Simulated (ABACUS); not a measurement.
Band-structure run, with input and output: InP (part 1 of 2)

InP (2 atoms in the cell), computed with Kohn-Sham DFT of a periodic cell, AM05, SSSP 1.3 efficiency PBE, no spin polarisation (ABACUS 3.10.1).

The structure derives from an entry of the Crystallography Open Database.

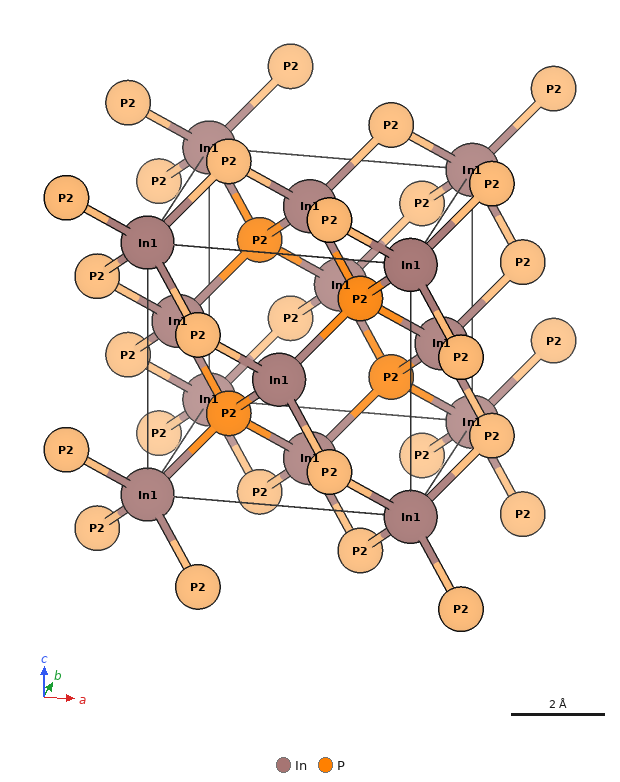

The input geometry (ball-and-stick view of the cell 4 times as large as that of the calculation, set on its symmetry axes, seen at an oblique angle; neighbours outside the cell are drawn fainter; atoms are numbered from 1 in the order of the input). Near neighbours in the crystal (not all of them lie inside the picture): In has 4 P at 2.54 Å; P has 4 In at 2.54 Å.

**Input file**
```
INPUT_PARAMETERS
suffix              InP
calculation         scf
basis_type          pw
pseudo_dir          ./
symmetry            1
dft_functional      GGA_X_AM05+GGA_C_AM05
ecutwfc             55
pseudo_rcut         10
nspin               1
nbands              19
ks_solver           dav
smearing_method     fd
smearing_sigma      0.00367493
scf_thr             1e-08
scf_nmax            100
mixing_type         broyden
mixing_beta         0.7
cal_force           1
cal_stress          1
ecutrho             440
out_chg             1
kpar                4
```

**File STRU**
```
ATOMIC_SPECIES
In 114.8180 In.pbe-dn-rrkjus_psl.0.2.2.UPF
P 30.9738 P.pbe-n-rrkjus_psl.1.0.0.UPF

LATTICE_CONSTANT
1.8897261246

LATTICE_VECTORS
0.0000000000 2.9305000000 2.9305000000
2.9305000000 0.0000000000 2.9305000000
2.9305000000 2.9305000000 0.0000000000

ATOMIC_POSITIONS
Direct

In
0.0
1
0.0000000000 0.0000000000 0.0000000000 1 1 1

P
0.0
1
0.7500000000 0.7500000000 0.7500000000 1 1 1
```

**File KPT**
```
K_POINTS
0
Gamma
6 6 6 0 0 0
```

Launch command:
```bash
OMP_NUM_THREADS=1 mpirun -np 4 abacus > log
```

**Log**
```
ABACUS v3.10.1

               Atomic-orbital Based Ab-initio Computation at UStc

 ------------------------------------------------------------------------------------

 READING GENERAL INFORMATION
                           global_out_dir = OUT.InP/
                           global_in_card = INPUT
                               pseudo_dir = ./
                              orbital_dir =
                                    DSIZE = 4
                                    GSIZE = 1

 READING UNITCELL INFORMATION
                                    ntype = 2
                  lattice constant (Bohr) = 1.88973
              lattice constant (Angstrom) = 1

 READING ATOM TYPE 1
                               atom label = In
                      L=0, number of zeta = 1
                      L=1, number of zeta = 1
                      L=2, number of zeta = 1
             number of atom for this type = 1

 READING ATOM TYPE 2
                               atom label = P
                      L=0, number of zeta = 1
                      L=1, number of zeta = 1
                      L=2, number of zeta = 1
             number of atom for this type = 1

                        TOTAL ATOM NUMBER = 2
DIRECT COORDINATES
    atom                   x                   y                   z     mag                  vx                  vy                  vz
taud_In1            0.0000000000        0.0000000000        0.0000000000  0.0000        0.0000000000        0.0000000000        0.0000000000
taud_P1            0.7500000000        0.7500000000        0.7500000000  0.0000        0.0000000000        0.0000000000        0.0000000000

                          Volume (Bohr^3) = 339.666
                             Volume (A^3) = 50.3332

 Lattice vectors: (Cartesian coordinate: in unit of a_0)
                   +0             +2.9305             +2.9305
              +2.9305                  +0             +2.9305
              +2.9305             +2.9305                  +0
 Reciprocal vectors: (Cartesian coordinate: in unit of 2 pi/a_0)
            -0.170619           +0.170619           +0.170619
            +0.170619           -0.170619           +0.170619
            +0.170619           +0.170619           -0.170619
 The esolver type has been set to : ksdft_pw

                PAO radial cut off (Bohr) = 10

 Read in pseudopotential file is In.pbe-dn-rrkjus_psl.0.2.2.UPF
                     pseudopotential type = USPP
          exchange-correlation functional = PBE
                 nonlocal core correction = 1
                        valence electrons = 13
                                     lmax = 2
                           number of zeta = 3
                     number of projectors = 6
                           L of projector = 0
                           L of projector = 0
                           L of projector = 1
                           L of projector = 1
                           L of projector = 2
                           L of projector = 2
 XC functional updated to : GGA_X_AM05+GGA_C_AM05
          exchange-correlation functional = GGA_X_AM05+GGA_C_AM05
                PAO radial cut off (Bohr) = 10

 Read in pseudopotential file is P.pbe-n-rrkjus_psl.1.0.0.UPF
                     pseudopotential type = USPP
          exchange-correlation functional = PBE
                 nonlocal core correction = 1
                        valence electrons = 5
                                     lmax = 2
                           number of zeta = 2
                     number of projectors = 6
                           L of projector = 0
                           L of projector = 0
                           L of projector = 1
                           L of projector = 1
                           L of projector = 2
                           L of projector = 2
 XC functional updated to : GGA_X_AM05+GGA_C_AM05
          exchange-correlation functional = GGA_X_AM05+GGA_C_AM05
     initial pseudo atomic orbital number = 13

 SETUP THE ELECTRONS NUMBER
            electron number of element In = 13
      total electron number of element In = 13
             electron number of element P = 5
       total electron number of element P = 5
            AUTOSET number of electrons:  = 18
                           occupied bands = 9
                                   NBANDS = 19
                                   NLOCAL = 18

%%%%%%%%%%%%%%%%%%%%%%%%%%%%%%%%%%%%%%%%%%%%%%%%%%%%%%%%%%%%%%%%%%%%%%%%%%%%%%%%%%%%%%%%%%%%%%%%%%%%%%%%%%
 Warning: the number of valence electrons in pseudopotential > 3 for In: [Kr] 4d10 5s2 5p1
 Pseudopotentials with additional electrons can yield (more) accurate outcomes, but may be less efficient.
 If you're confident that your chosen pseudopotential is appropriate, you can safely ignore this warning.
%%%%%%%%%%%%%%%%%%%%%%%%%%%%%%%%%%%%%%%%%%%%%%%%%%%%%%%%%%%%%%%%%%%%%%%%%%%%%%%%%%%%%%%%%%%%%%%%%%%%%%%%%%

 SETUP THE PLANE WAVE BASIS
 energy cutoff for charge/potential (unit:Ry) = 220
            fft grid for charge/potential = [ 40, 40, 40 ]
                        fft grid division = [ 1, 1, 1 ]
        big fft grid for charge/potential = [ 54, 54, 54 ]
                                     nbxx = 157464
                                     nrxx = 64000

 SETUP PLANE WAVES FOR CHARGE/POTENTIAL
                    number of plane waves = 18763
                         number of sticks = 931

 PARALLEL PW FOR CHARGE/POTENTIAL
     PROC   COLUMNS(POT)             PW
        1            931          18763
 --------------- sum -------------------
        1            931          18763
                            number of |g| = 230
                                  max |g| = 19.8828
                                  min |g| = 0

 energy cutoff for dense charge/potential (unit:Ry) = 440
      fft grid for dense charge/potential = [ 54, 54, 54 ]
                                     nrxx = 157464

 SETUP PLANE WAVES FOR dense CHARGE/POTENTIAL
                    number of plane waves = 52873
                         number of sticks = 1867

 PARALLEL PW FOR dense CHARGE/POTENTIAL
     PROC   COLUMNS(POT)             PW
        1           1867          52873
 --------------- sum -------------------
        1           1867          52873
                            number of |g| = 459
                                  max |g| = 39.7074
                                  min |g| = 0

----------- Double Check Mixing Parameters Begin ------------
mixing_type: broyden
mixing_beta: 0.7
mixing_gg0: 1
mixing_gg0_min: 0.1
mixing_ndim: 8
----------- Double Check Mixing Parameters End ------------

 LATTICE VECTORS: (CARTESIAN COORDINATE: IN UNIT OF A0)
                   +0             +2.9305             +2.9305
              +2.9305                  +0             +2.9305
              +2.9305             +2.9305                  +0
                       right hand lattice = 1
                                   NORM_A = 4.14435
                                   NORM_B = 4.14435
                                   NORM_C = 4.14435
                           ALPHA (DEGREE) = 60
                           BETA  (DEGREE) = 60
                           GAMMA (DEGREE) = 60

 The lattice vectors have been changed (STRU_SIMPLE.cif)

(for optimal symmetric configuration:)
                             BRAVAIS TYPE = 3
                     BRAVAIS LATTICE NAME = 03. Cubic F (face-centered)
                                    ibrav = 3
                                    IBRAV = 3
                                  BRAVAIS = FACE CENTERED CUBIC
                       LATTICE CONSTANT A = 5.861
Original cell was already a primitive cell.
                        ROTATION MATRICES = 48
              PURE POINT GROUP OPERATIONS = 24
                   SPACE GROUP OPERATIONS = 24
                                       C2 = 3
                                       C3 = 8
                                       C4 = 0
                                       C6 = 0
                                       S1 = 6
                                       S3 = 0
                                       S4 = 6
                                       S6 = 0
                              POINT GROUP = T_d
                                       C2 = 3
                                       C3 = 8
                                       C4 = 0
                                       C6 = 0
                                       S1 = 6
                                       S3 = 0
                                       S4 = 6
                                       S6 = 0
               POINT GROUP IN SPACE GROUP = T_d

 SETUP K-POINTS
                                    nspin = 1
                   Input type of k points = Monkhorst-Pack(Gamma)
                                   nkstot = 216
                       right hand lattice = 1
(for reciprocal lattice: )
                             BRAVAIS TYPE = 2
                     BRAVAIS LATTICE NAME = 02. Cubic I (body-centered)
                                    ibrav = 2
                       right hand lattice = 1
(for k-lattice: )
                             BRAVAIS TYPE = 2
                     BRAVAIS LATTICE NAME = 02. Cubic I (body-centered)
                                    ibrav = 2
                       right hand lattice = 1
                        ROTATION MATRICES = 48
                               nkstot_ibz = 16
K-POINTS REDUCTION ACCORDING TO SYMMETRY
     IBZ    DIRECT_X    DIRECT_Y    DIRECT_Z  WEIGHT  ibz2bz
       1  0.00000000  0.00000000  0.00000000  0.0046       0
       2  0.16666667  0.16666667  0.16666667  0.0370       1
       3  0.33333333  0.33333333  0.33333333  0.0370       2
       4  0.50000000  0.50000000  0.50000000  0.0185       3
       5  0.16666667  0.16666667  0.00000000  0.0278       7
       6  0.33333333  0.33333333  0.16666667  0.1111       8
       7  0.50000000  0.50000000  0.33333333  0.1111       9
       8  0.50000000  0.33333333  0.33333333  0.1111      10
       9  0.33333333  0.16666667  0.16666667  0.0556      11
      10  0.33333333  0.33333333  0.00000000  0.0278      14
      11  0.50000000  0.50000000  0.16666667  0.1111      15
      12 -0.33333333  0.33333333  0.33333333  0.0556      16
      13  0.50000000  0.50000000  0.00000000  0.0139      21
      14  0.50000000  0.33333333  0.16666667  0.1111      51
      15  0.50000000  0.33333333 -0.33333333  0.1111      52
      16  0.50000000  0.33333333 -0.16666667  0.0556      58

                               nkstot now = 16
[... K-POINTS DIRECT COORDINATES: 16 rows ...]

           k-point number in this process = 4
       minimum distributed K point number = 4
[... stars of the k points ...]

[... K-POINTS CARTESIAN COORDINATES: 4 rows ...]

[... K-POINTS DIRECT COORDINATES: 4 rows ...]

 SETUP PLANE WAVES FOR WAVE FUNCTIONS
     energy cutoff for wavefunc (unit:Ry) = 55
              fft grid for wave functions = [ 40, 40, 40 ]
                    number of plane waves = 2741
                         number of sticks = 253

 PARALLEL PW FOR WAVE FUNCTIONS
     PROC   COLUMNS(POT)             PW
        1            253           2741
 --------------- sum -------------------
        1            253           2741

 SETUP NONLOCAL PSEUDOPOTENTIALS IN PLANE WAVE BASIS
 In non-local projectors:
 projector 1 L=0
 projector 2 L=0
 projector 3 L=1
 projector 4 L=1
 projector 5 L=2
 projector 6 L=2
 P non-local projectors:
 projector 1 L=0
 projector 2 L=0
 projector 3 L=1
 projector 4 L=1
 projector 5 L=2
 projector 6 L=2
      TOTAL NUMBER OF NONLOCAL PROJECTORS = 36

 Init Non-Local PseudoPotential table :
 Init Non-Local-Pseudopotential done.

                                     npwx = 2362

 Make real space PAO into reciprocal space.
       max mesh points in Pseudopotential = 1057
     dq(describe PAO in reciprocal space) = 0.01
                                    max q = 894
```
